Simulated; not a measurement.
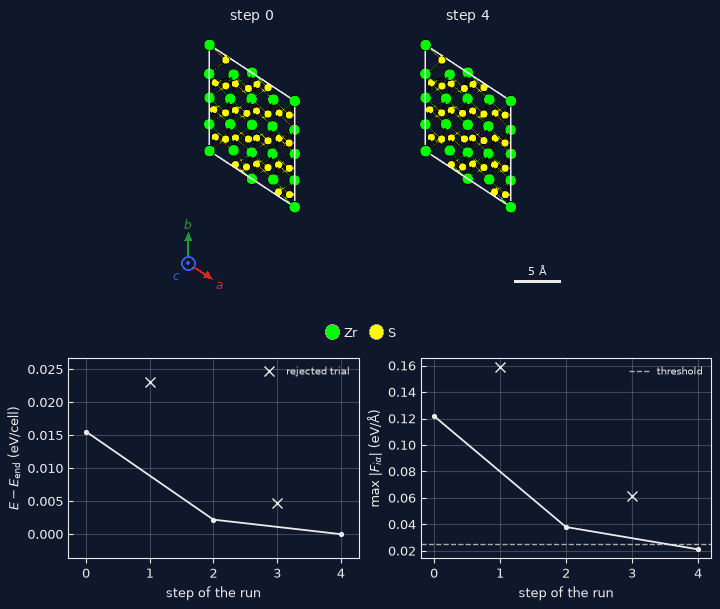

First and last geometry of a relaxation of a defect cell of composition Zr$_{16}$S$_{31}$ (cell charge +2), with the history of the run. Style: ball-and-stick. Shown: the cell of the calculation, along the c axis.

Case: S vacancy (site d), charge +2, atoms relaxed at the host's cell.

The calculation used DFT PBE, scalar-relativistic, plane waves, PAW. Set-up: plane-wave cutoff 420 eV; k-point mesh 2 × 2 × 2; occupations gaussian; smearing width 0.01 eV; mesh shifted by (0.5, 0.5, 0.5); no spin polarisation; atoms relaxed in a fixed cell; force threshold 0.025 eV/Å; at most 45 steps.

> Did the run converge, and what did it change?

It converged. The largest moves, 0.028 Å, are those of Zr atoms. Largest moves by element: Zr 0.028 Å, S 0.026 Å. The cell stays as it was. Among the contacts that change: S–Zr 2.561 → 2.572 Å, S–Zr 2.568 → 2.558 Å, S–Zr 2.605 → 2.596 Å, S–Zr 2.536 → 2.527 Å. After 2 accepted moves (4 points after the start) the energy has fallen by 15.5 meV per cell of the calculation. Largest force component: 0.12 eV/Å at the start, 0.021 eV/Å at the end. The line search rejected the trial steps at points 1, 3 of the run, counted from 0.

Limits of the set-up: the cell is charged, on a uniform background, and energies carry no finite-size correction.

Run time: the PBE relaxation behind this (47 atoms in its input) took 5.8 min (wall time) on 4 threads of Arm Neoverse V2, with a peak memory of 5.1 GiB. Launch command: `dft run input.yaml --threads 4 --pin off --max-ram 10240MiB --backend cpu --events-out ev --progress --plain --runs-dir out`. The machine was shared with other jobs. The program was a development build.
